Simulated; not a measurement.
System: Y.

Input

```
crystal:
  lattice:
    - [3.5681856401, 0.0, 0.0]
    - [-1.7840928201, 3.0901394097, 0.0]
    - [0.0, 0.0, 11.6023455607]
  atoms:
    - { symbol: "Y", position: [0.6666666667, 0.3333333333, 0.75] }
    - { symbol: "Y", position: [0.0, 0.0, 0.5] }
    - { symbol: "Y", position: [0.3333333333, 0.6666666667, 0.25] }
    - { symbol: "Y", position: [0.0, 0.0, 0.0] }
hamiltonian:
  xc: pbe
  pseudopotentials: { kind: paw }
kpoints:
  mp_grid: { grid: [8, 8, 3] }
scf:
  occupations: { method: fermi_dirac, width: 0.05 }
output:
  forces: true
  stress: true
  eigenvalues: true
  write_density: true
  write_potential: true
  elf: true
  volumetric_format: npy
```

Command:

```sh
dft run input.yaml --threads 2 --pin off --max-ram 5120MiB --backend cpu --events-out ev --progress --plain --runs-dir out
```

Below, planes, directions and counts refer to the conventional cell (a = 3.57 Å, b = 3.57 Å, c = 11.60 Å, α = 90.00°, β = 90.00°, γ = 120.00°).

Space group P6₃/mmc; a cell that goes back to a database of computed crystals (as listed there, or changed since), not necessarily the ambient phase.

Level of theory: Kohn-Sham DFT of a periodic cell, PBE, built-in PAW.

What can the converged valence pseudo-density and electron localisation function tell about the bonding?

Answer. Y–Y (3.57 Å): ρ is about 0.1 e/Å³ halfway; the ELF is about 0.20 at the midpoint: no shared electron pair shows on this line.

Does the calculation give a band gap?

Answer. It is metallic or semimetallic at this level of theory: no gap opens.

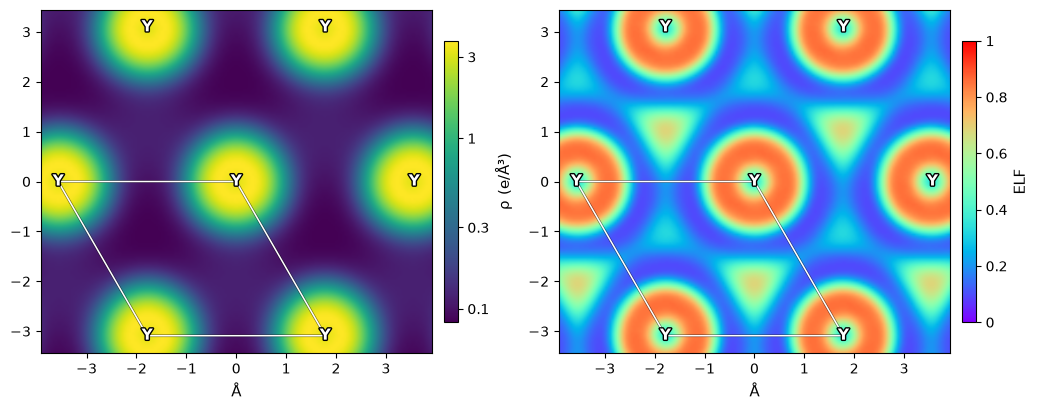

Computed valence pseudo-density and electron localisation function on the (001) plane of the conventional cell, in this order. 

Core electrons are frozen (PAW), and the valence fields are smoothed inside the atomic spheres.
